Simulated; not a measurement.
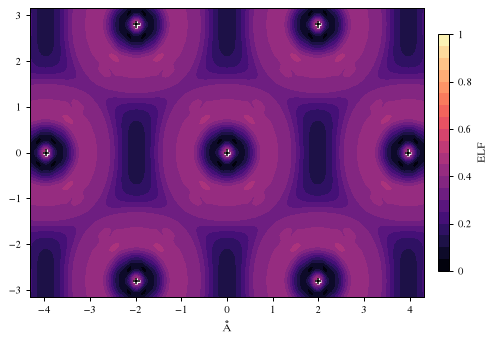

The electron localisation function on a plane through atoms (crosses mark nuclei in the plane).

Computed with Kohn-Sham DFT of a periodic cell, PBEsol0, built-in PAW.

Candidates:
A. Li, a = 3.48 Å, b = 3.48 Å, c = 3.48 Å, α = 90.00°, β = 90.00°, γ = 90.00°. Space group Im-3m.
B. Nb, a = 3.33 Å, b = 3.33 Å, c = 3.33 Å, α = 90.00°, β = 90.00°, γ = 90.00°. Space group Im-3m; computed pressure about −13 GPa in this cell.
C. Bi, a = 3.96 Å, b = 3.96 Å, c = 3.96 Å, α = 90.00°, β = 90.00°, γ = 90.00°. Space group Im-3m; a cell that goes back to a database of computed crystals (as listed there, or changed since), not necessarily the ambient phase; computed pressure about −3 GPa in this cell.

> Which candidate gave the map?

Candidate C: Bi on the (011) plane of the conventional cell, which holds Bi. Bi–Bi (3.43 Å): the ELF is about 0.35 at the midpoint.

Wall time of the runs: PBEsol0 single point (2 runs), 9.2 to 10 s each; PBEsol0 cell relaxation, 17 s. They ran on 2 threads of Intel Xeon at 2.7 GHz. This isn't a like-for-like benchmark. The hosts were shared, and the program was a development build.
